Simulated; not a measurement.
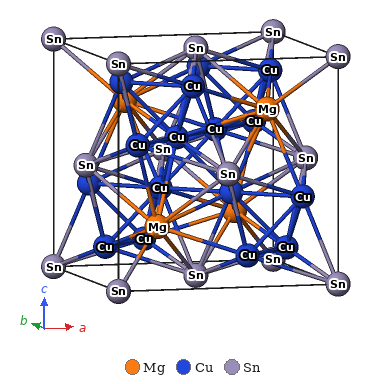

Crystal structure, ball-and-stick style, seen slightly off an axis. The parallelepiped is the conventional unit cell. Cell: a = 6.99 Å, b = 6.99 Å, c = 6.99 Å, α = 90.00°, β = 90.00°, γ = 90.00°.

It derives from a structure as deposited in the Crystallography Open Database. Earlier steps of the study, as a rule a relaxation of our own, may have changed the cell and positions, so they can lie some per cent off the listed ones. It was run through an electronic-structure code as a DFT input.

Describe the crystal.

Chemical formula MgCu₄Sn. It belongs to space group F-43m (No. 216) and has a face-centred cubic lattice. Atoms per cell: 24 (4 Mg, 16 Cu, 4 Sn). The Mg atoms are each bonded to twelve Cu and four Sn (about 2.9 Å to Cu, 3.0 Å to Sn). Cu is coordinated by six Cu, three Mg and three Sn (about 2.5 Å to Cu, 2.9 Å to Mg, 2.9 Å to Sn). About every Sn there are twelve Cu and four Mg (about 2.9 Å to Cu, 3.0 Å to Mg). The bonds build a three-dimensional framework.

Computational set-up: DFT r2SCAN, scalar-relativistic, plane waves, PAW, a cutoff energy of 500 eV, k-points about 0.16 Å⁻¹ apart, Gaussian smearing of 0.1 eV, no spin polarisation.

Classify it as metallic or gapped, with the value.

No gap: in this calculation bands cross the Fermi level.

Give the Bader charge of each element.

Mg +1.62 e; Cu -0.36 e; Sn -0.19 e.

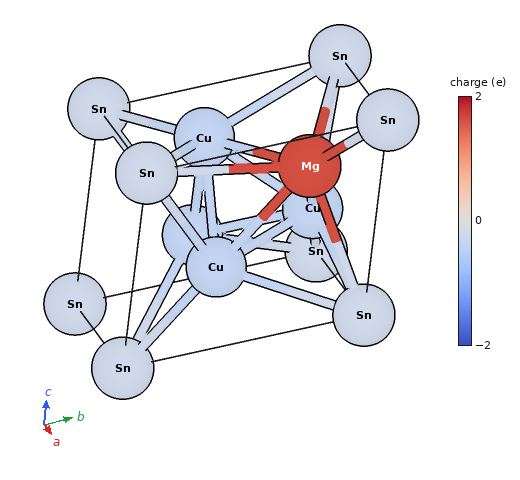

The atoms coloured by those charges. The run's cell of 6 atoms is drawn, so axes and origin can differ from the first picture.

Is the structure relaxed at this level of theory?

Yes. All forces vanish to within 0.01 eV/Å. The pressure is 0.0 GPa, close to zero.

Run time: the r2SCAN single point behind this (6 atoms in its input) took 2.6 min of wall time on one thread of virtual AMD Turin (Zen 5), with a peak memory of 0.98 GiB. Launch command: `dft run input.yaml --threads 1 --pin off --max-ram 2560MiB --backend cpu --events-out ev --progress --plain --runs-dir out`. The host was shared, and the program was a development build.
